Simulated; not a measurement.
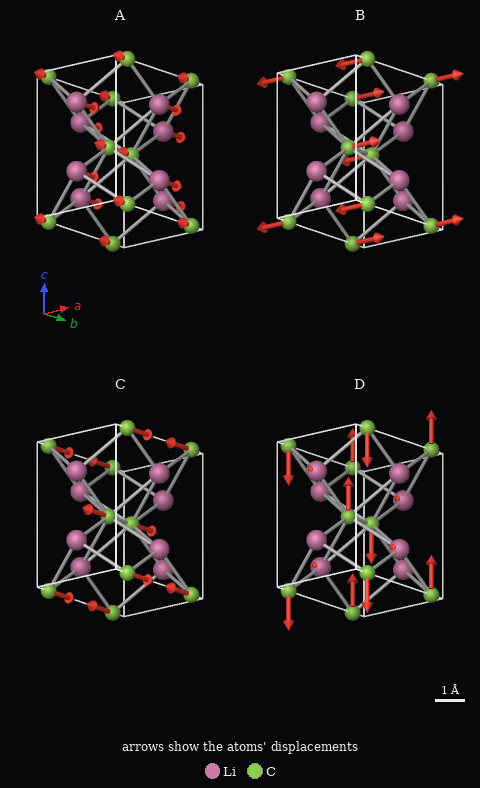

Four optical modes of a crystal of LiC at the zone centre, in no order. The red arrows give the relative displacements of the atoms. Style: ball-and-stick. Shown: the conventional cell (2 times the calculation's cell), from a free direction. Lengths and directions refer to the drawn axes.

Theory: DFT PBEsol, scalar-relativistic, plane waves, PAW. Settings: plane-wave cutoff 420 eV; k-point mesh 8 × 8 × 8; occupations fixed; no spin polarisation.

Frequencies are those without the non-analytic (LO–TO) term.

Order them from the lowest to the highest frequency (imaginary ones first).

D (290 cm⁻¹), B (346 cm⁻¹), A (431 cm⁻¹), C (1886 cm⁻¹). D, B₃g: Atoms of one kind move against one another, with no net shift of any sublattice; the kinetic energy is shared as C 99 %, Li 1 %. B, B₁g: The Li atoms stay at rest; all motion is along a; atoms of one kind move against one another, with no net shift of their sublattice. A, B₂u: The Li sublattice moves against the C sublattice, along b; the kinetic energy is shared as Li 63 %, C 37 %. C, A_g: The Li atoms hardly move; all motion is along b; atoms of one kind move against one another, with no net shift of their sublattice; it stretches short C–C bonds (1.26 Å).

Run time: the PBEsol phonon run behind this took 23 min of wall time on one thread of Arm Neoverse V2, with a peak memory of 2.9 GiB. Launch command: `dft run input.yaml --threads 1 --pin off --max-ram 4096MiB --backend cpu --events-out ev --progress --plain --runs-dir out`. The host was shared, and the program was a development build.
